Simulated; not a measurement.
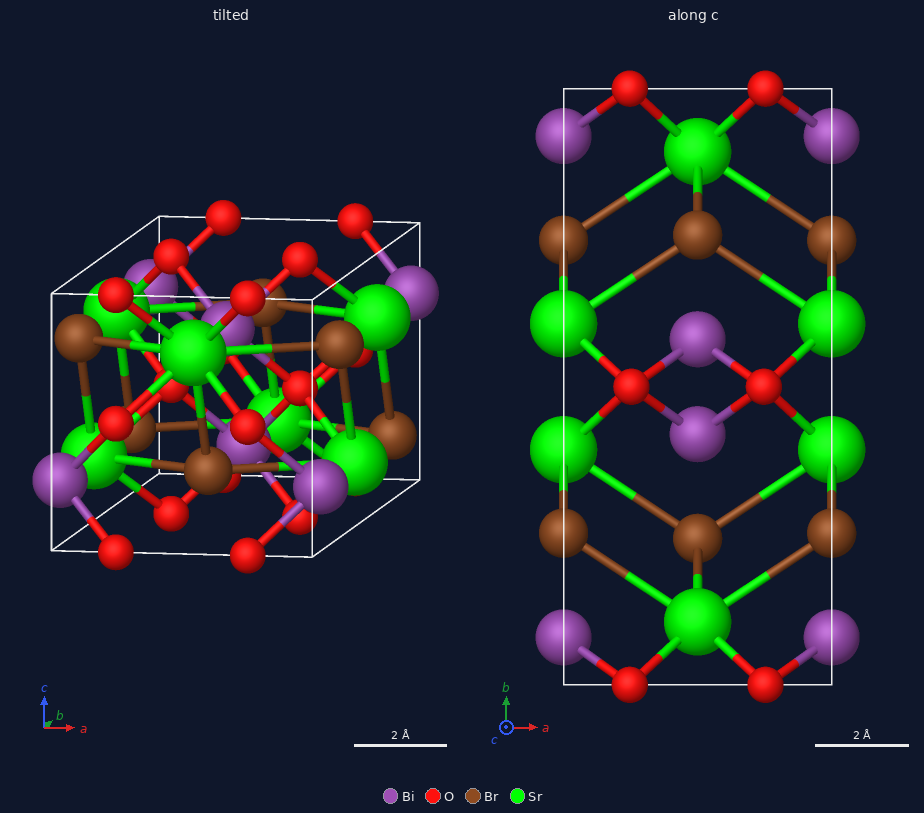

The crystal in a ball-and-stick representation, seen slightly off an axis and along the c axis. The conventional unit cell is outlined; an atom on or near a face, edge or corner is repeated at each equivalent position. Cell: a = 5.78 Å, b = 12.85 Å, c = 5.66 Å, α = 90.00°, β = 90.00°, γ = 90.00°.

What is drawn is a structure as deposited in the Crystallography Open Database, scaled to 100.6 % of the listed volume; it hasn't been relaxed. It went into a calculation with the program.

> Describe the arrangement of the atoms.

It has the composition SrBiBrO₂. It is base-centred orthorhombic, space group Cmcm (No. 63). The cell has 20 atoms, namely 4 Sr, 4 Bi, 4 Br, 8 O. Each Bi has four O at about 2.3 Å. The O atoms are each bonded to two Bi and two Sr in a distorted tetrahedral arrangement (about 2.3 Å to Bi, 2.4 Å to Sr). The Br atoms are each bonded to four Sr in a tetrahedral arrangement at about 3.4 to 3.5 Å. About every Sr there are four O and four Br (about 2.4 Å to O, 3.4 to 3.5 Å to Br). With all bonds counted the structure is a three-dimensional framework. Leaving out the bonds to Sr, what remains is BiO2 chains along [001].

The calculation used an electronic-structure code, DFT, PAW plane waves, PBE0, with a cutoff energy of 420 eV, k-points about 0.60 Å⁻¹ apart, Fermi-Dirac smearing of 0.1 eV, no spin polarisation.

> What is the band gap, if any?

An insulator at this level, with a gap of 4.89 eV on the k-mesh.

> What does a Bader analysis give?

Sr +1.62 e; Bi +1.81 e; Br -0.81 e; O -1.31 e.

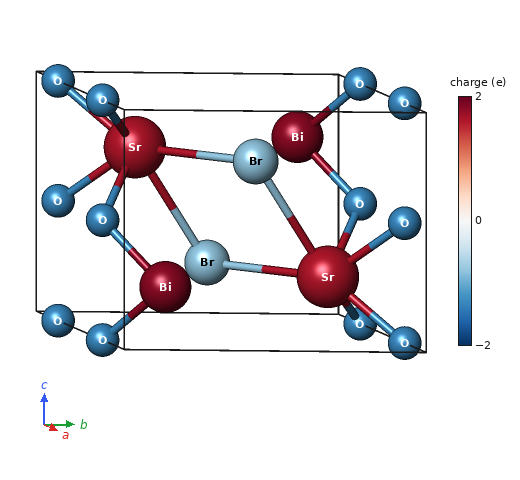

The atoms coloured by those charges. The run's cell of 10 atoms is drawn, so axes and origin can differ from the first picture.

> Does this geometry sit at a stationary point of the energy?

No. The largest force is 1.55 eV/Å, on O. The pressure is -1.7 GPa, so the cell would contract. The stress isn't hydrostatic: its largest component is 3.3 GPa in size.

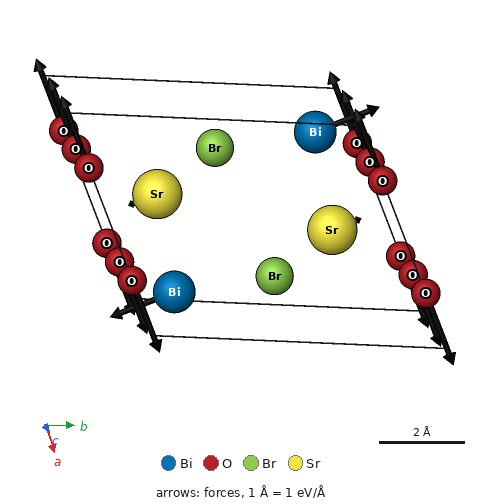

The forces as arrows. The run's cell of 10 atoms is drawn, so axes and origin can differ from the first picture.

Run time: the run behind this (10 atoms in its input) needed 70 s on 2 threads (processor not recorded). The program was a development build.
